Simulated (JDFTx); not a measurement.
**A series of single points on Ni**

System: Ni (1 atom in the cell).
Method: Kohn-Sham DFT of a periodic cell, PBEsol, PseudoDojo-SR-PBEsol-0.4.1-standard, spin-polarised (JDFTx 1.7.0 (patched build)).

The 7 runs differ only in the geometry, by an even scaling of the cell at fixed fractional positions. The structure derives from a Materials Project entry.

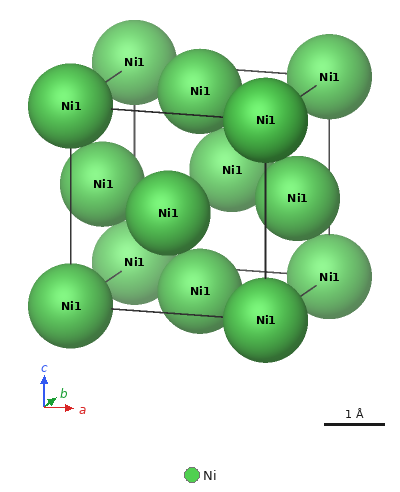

Figure 1. The structure of run 4 (spheres-only view of the cell 4 times as large as that of the calculation, set on its symmetry axes, seen slightly off an axis; atoms are numbered from 1 in the order of the input).

### Input of run 4
```
lattice Face-Centered Cubic 6.5670739299
coords-type Lattice
ion Ni     0.0000000000     0.0000000000     0.0000000000 1

ion-species pseudo/Ni.upf
elec-cutoff 49
elec-ex-corr gga-PBEsol
kpoint-folding 13 13 13
elec-smearing Fermi 0.0018374661
elec-n-bands 15
spintype z-spin
initial-magnetic-moments Ni 1
elec-initial-magnetization 1 no
electronic-SCF nIterations 100 energyDiffThreshold 1e-09
electronic-minimize nIterations 30 energyDiffThreshold 1e-7
forces-output-coords Cartesian

dump-name run.$VAR
dump End Ecomponents EigStats BandEigs Kpoints Forces Stress
```

Command:
```bash
jdftx -c 1 -i Ni.in -o Ni.out
```

Lattice vectors (Å) and fractional positions of run 4:
```
   0.000000    1.737573    1.737573
   1.737573    0.000000    1.737573
   1.737573    1.737573    0.000000
Ni  0.000000  0.000000  0.000000
```

Run 3 has the same physical settings and fractional positions; its lattice vectors (Å) are:
```
   0.000000    1.725911    1.725911
   1.725911    0.000000    1.725911
   1.725911    1.725911    0.000000
```

### Results, with one run withheld

| run | volume per atom (Å³) | free energy per atom, from the lowest run given (meV) | pressure (GPa) |
| --- | --- | --- | --- |
| 1 | 9.862 | 20.37 | 13.50 |
| 2 | 10.072 | 6.56 | 7.60 |
| 3 | 10.282 | ? | ? |
| 4 | 10.492 | 0.00 | −2.29 |
| 5 | 10.702 | 5.72 | −6.43 |
| 6 | 10.912 | 16.52 | −10.07 |
| 7 | 11.122 | 31.85 | −13.36 |

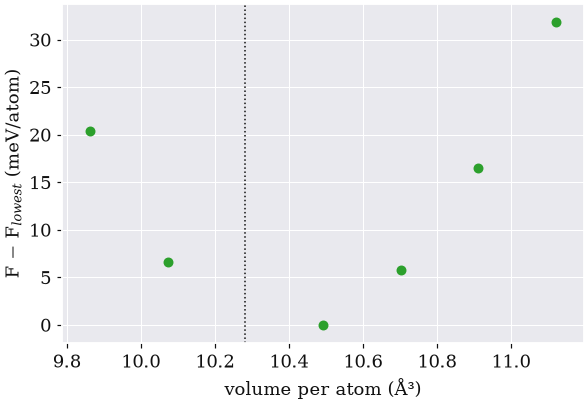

Figure 2. Free energy per atom of the runs given; the dotted line marks run 3.

Estimate the energy of run 3 from the others.

A cubic polynomial in V^(−2/3) (the Birch–Murnaghan form), fitted to the 6 runs given, misses them by at most 0.01 meV per atom. With x = V^(−2/3) − 0.20840 Å⁻², it reads F = 0.30005 − 1251 x + 3.759e+05 x² + 8.2839e+05 x³ (meV per atom). At run 3 it gives 0.04 meV per atom, and the run itself gives 0.04. The slope of the fit gives a pressure −dF/dV of 2.40 GPa there, and the run prints 2.37 GPa. The fit has its minimum at 10.387 Å³ per atom, where V d²F/dV² gives 230 GPa: the bulk modulus at this level, since symmetry fixes the shape and the positions.

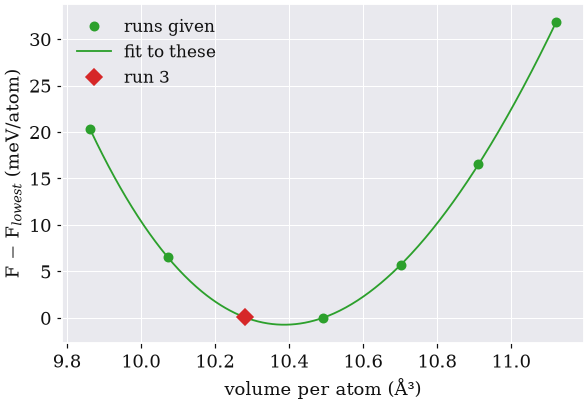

Figure 3. The fit and the withheld run.

### Some lines of the output (run 3)
```
[...]
unit cell volume = 69.3876
     Etot =     -164.0812071785954629
        F =     -164.0816731759589118
	HOMO-LUMO gap: +0.000337
	Optical gap  : +0.004285 at state 132 ( [ +0.000000 +0.461538 -0.461538 ] spin -1 )
```

Cost: 7 timed runs behind this (PBEsol equation of state) needed 81 to 93 s of wall time each (median 86 s), on one thread of Arm Neoverse V1. The hosts were shared with other jobs, which can slow a run.
